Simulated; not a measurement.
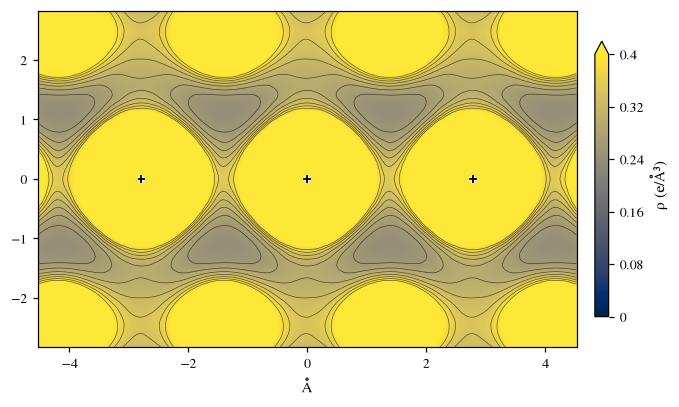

The valence electron density on a plane through atoms (crosses mark nuclei in the plane).

Level of theory: Kohn-Sham DFT of a periodic cell, PBEsol, built-in PAW.

Candidates:
A. HfN, a = 4.51 Å, b = 4.51 Å, c = 4.51 Å, α = 90.00°, β = 90.00°, γ = 90.00°. Space group Fm-3m.
B. BiPt, a = 4.29 Å, b = 4.29 Å, c = 5.45 Å, α = 90.00°, β = 90.00°, γ = 120.00°. Space group P6₃/mmc; computed pressure about 6 GPa in this cell.
C. Ta, a = 2.79 Å, b = 2.79 Å, c = 4.95 Å, α = 90.00°, β = 90.00°, γ = 120.00°. Space group P6₃/mmc; a cell that goes back to a database of computed crystals (as listed there, or changed since), not necessarily the ambient phase; computed pressure about 20 GPa in this cell.

**Which candidate gave the map?**

Candidate C: Ta on the (100) plane of the conventional cell, which holds Ta. Ta–Ta (2.79 Å): the density is about 0.35 e/Å³ at the midpoint.

Cost: 3 timed runs behind this (inputs of 2 to 4 atoms) needed 1.6 to 5.4 s of wall time each, on 2 threads of AMD EPYC 7R13 (Zen 3). Of these: PBEsol single point (4 atoms), 2.6 s; PBEsol cell relaxation (2 atoms), 5.4 s. This isn't a like-for-like benchmark. The hosts were shared, and the program was a development build.
